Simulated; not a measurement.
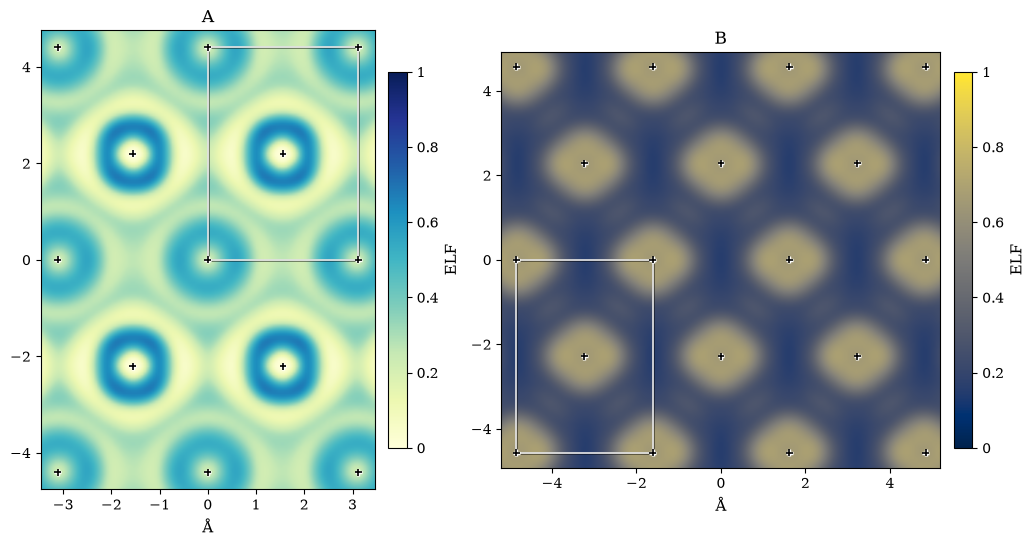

The electron localisation function of 2 systems, each on a plane through atoms (crosses mark nuclei in the plane).

All numbers below come from Kohn-Sham DFT of a periodic cell, PBE0, built-in PAW.

System 1: Pt, the (011̄) plane of the conventional cell. Space group Im-3m; a structure from a database of computed crystals, not necessarily the ambient phase; computed pressure about −20 GPa in this cell.

```cif
data_structure
_symmetry_space_group_name_H-M 'P 1'
_symmetry_Int_Tables_number 1
_cell_length_a 3.2306
_cell_length_b 3.2306
_cell_length_c 3.2306
_cell_angle_alpha 90.000
_cell_angle_beta 90.000
_cell_angle_gamma 90.000
_cell_volume 33.72
loop_
_atom_site_label
_atom_site_type_symbol
_atom_site_fract_x
_atom_site_fract_y
_atom_site_fract_z
_atom_site_occupancy
Pt1 Pt 0.00000 0.00000 0.00000 1
Pt2 Pt 0.50000 0.50000 0.50000 1
```

System 2: TiPd, the (101) plane of the conventional cell. Space group Pm-3m; computed pressure about 6 GPa in this cell.

### Match each panel to its system.

Panel A is system 2, TiPd: the plane holds Pd and Ti. Ti–Pd (2.70 Å): the ELF is about 0.30 at the midpoint; no shared electron pair shows on this line. Panel B is system 1, Pt: the plane holds Pt. Pt–Pt (2.80 Å): the ELF is about 0.30 at the midpoint; no shared electron pair shows on this line.

Timing: of two timed runs behind this (PBE0 single point), the shorter took 16 s of wall time and the longer 17 s, on 2 threads of AMD EPYC (Zen 3) or Intel Xeon at 2.5 GHz (Skylake/Cascade Lake). Launch command: `dft run input.yaml --threads 2 --pin off --max-ram 5632MiB --backend cpu --events-out ev --progress --plain --runs-dir out`. The hosts were shared, and the program was a development build.
